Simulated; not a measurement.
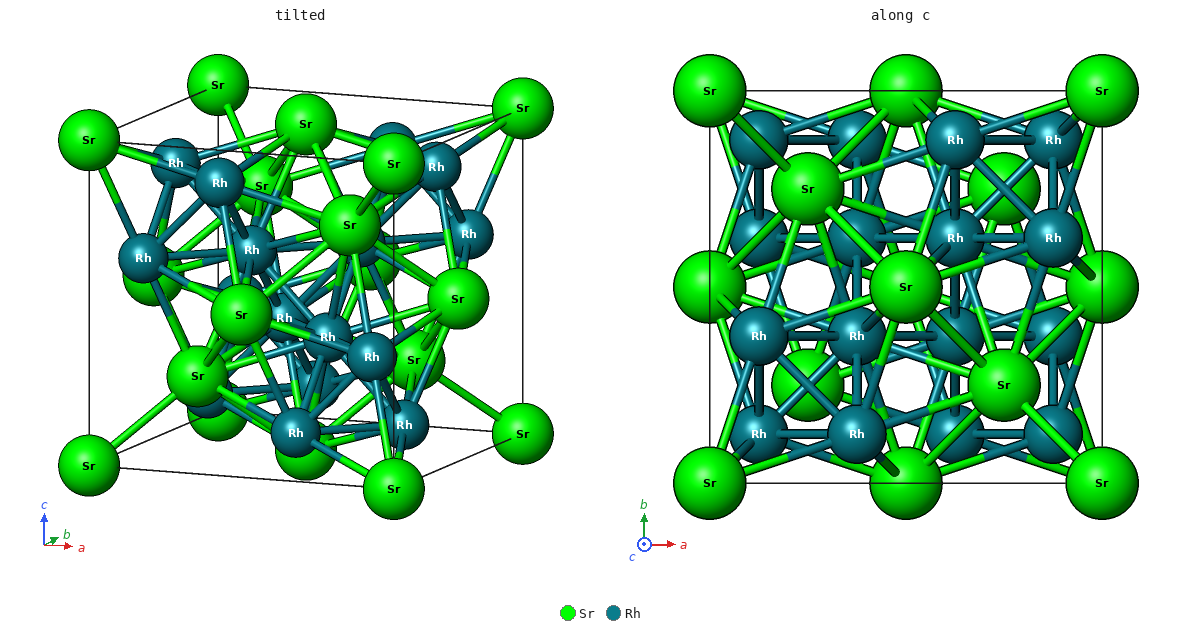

We look at a ball-and-stick model of the crystal slightly off an axis and along the c axis. One conventional unit cell is outlined, and atoms on its boundary appear in each equivalent place. Cell: a = 7.75 Å, b = 7.75 Å, c = 7.75 Å, α = 90.00°, β = 90.00°, γ = 90.00°.

The structure comes from a structure as deposited in the Crystallography Open Database. Earlier steps of the study may have refined or changed the cell and positions. It was run through an electronic-structure code as a DFT input.

Describe the crystal.

Answer. The formula is SrRh₂. Symmetry: Fd-3m (No. 227), face-centred cubic lattice. The arrangement is known as cubic Laves phase (C15, MgCu₂ type). Atoms per cell: 24 (8 Sr, 16 Rh). Every Sr atom has twelve Rh and four Sr (about 3.2 Å to Rh, 3.4 Å to Sr) as neighbours. The Rh atoms are each bonded to six Sr and six Rh (about 3.2 Å to Sr, 2.7 Å to Rh). The bonds build a three-dimensional framework.

Results below were computed with an electronic-structure code, DFT PBE, scalar-relativistic, plane waves, PAW; the settings were a cutoff energy of 420 eV, k-points about 0.18 Å⁻¹ apart, Gaussian smearing of 0.1 eV, no spin polarisation.

What is the electronic character?

Answer. No gap: in this calculation bands cross the Fermi level.

Give the Bader charge of each element.

Answer. Sr +1.23 e; Rh -0.62 e.

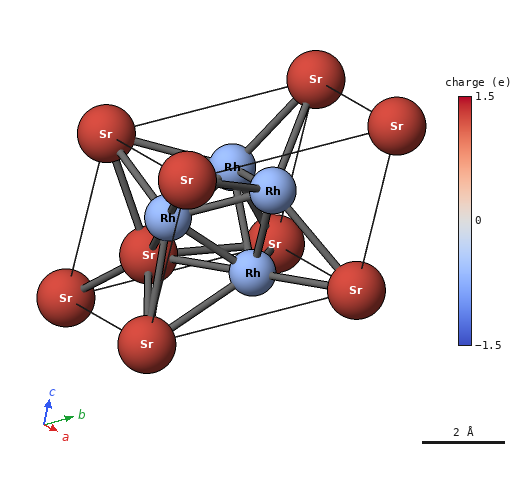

The atoms coloured by those charges. The run's cell of 6 atoms is drawn, so axes and origin can differ from the first picture.

Can this geometry be taken as optimised?

Answer. Yes. All forces vanish to within 0.01 eV/Å. The pressure is 0.0 GPa, close to zero.

The PBE single point behind this (6 atoms in its input) needed 37 s of wall time on 2 threads of Arm Neoverse V1, with a peak memory of 0.6 GiB. Launch command: `dft run input.yaml --threads 2 --pin off --max-ram 5120MiB --backend cpu --events-out ev --progress --plain --runs-dir out`. The host was shared, and the program was a development build.
